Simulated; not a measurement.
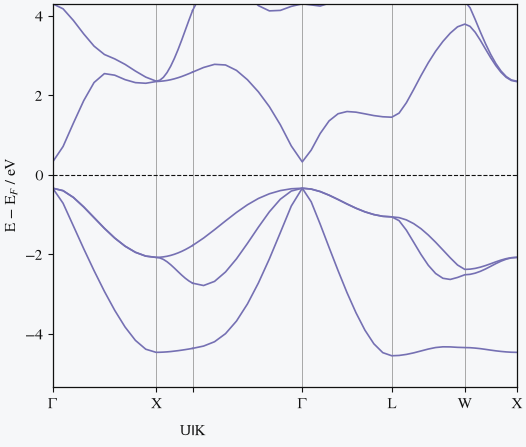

Band structure. Energies are counted from the Fermi level.

Which of these calculations gave it?
A. NiAs-type PdTe, space group P6_3/mmc (No. 194), 4 atoms in the cell (a = 4.152 Å, c = 5.672 Å (hexagonal axes)); PBEsol+SOC
B. rocksalt NbC, space group Fm-3m, 2 atoms in the primitive cell (cubic a = 4.469 Å); PBEsol
C. zincblende CdTe, space group F-43m, 2 atoms in the primitive cell, relaxed with r2SCAN (cubic a = 6.560 Å); PBE

C. The bands leave a gap. The gap along this path is 0.66 eV and direct: both edges lie at Γ. Three bands meet at the valence-band top at Γ: it is triply degenerate (spin aside). The top valence band spans 2.0 eV and the lowest conduction band 3.5 eV. A face-centred cubic lattice: the path Γ–X–U|K–Γ–L–W–X runs through the special points of its Brillouin zone.

Level of theory: PBE, built-in PAW set, no spin polarisation, no spin-orbit coupling, 6×6×6 k mesh, 420 eV cutoff.

Spin-orbit coupling is left out, which matters for Te. LDA, GGA and most meta-GGA functionals understate gaps.

Timing: 3 timed runs behind this (inputs of 2 to 4 atoms) took 3.5 s to 1.8 min of wall time each, on 1 to 2 threads of Arm Neoverse V1 or Arm Neoverse V2. The hosts were shared, and the program was a development build.
